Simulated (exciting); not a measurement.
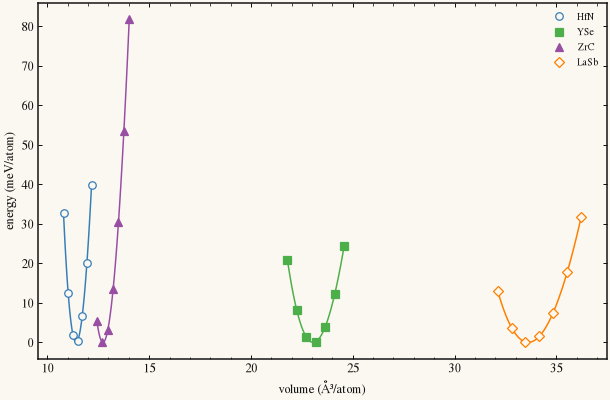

**Figure.** Energy against volume, with one curve for each compound, for HfN, LaSb, YSe and ZrC (all in space group Fm-3m (No. 225)).

Settings that differ: HfN: k mesh 10×10×10; YSe: k mesh 8×8×8; ZrC: k mesh 10×10×10; LaSb: k mesh 7×7×7.

The fitted equilibrium volumes, smallest first, are HfN 11.412, ZrC 12.732, YSe 23.057, LaSb 33.621 Å³/atom. The fitted bulk moduli, smallest first, are LaSb 57.7, YSe 87.3, ZrC 237.0, HfN 283.2 GPa.

Computed with exciting sodium: all-electron LAPW DFT, no spin polarisation; energies at scaled volumes of the given cell, shape and fractions fixed, counted from the fit's minimum, third-order Birch-Murnaghan fit. Level: PBEsol.

- occupations: Fermi–Dirac
- smearing width: 0.05 eV
- potentials: all electron LAPW+lo, shipped species files

Run times: 28 of the runs behind this (PBEsol equation of state; inputs of 2 atoms) took 71 s to 6.2 min of wall time each (median 2.9 min), on one thread of various AMD EPYC, Arm Neoverse and Intel Xeon processors. The hosts were shared with other jobs.
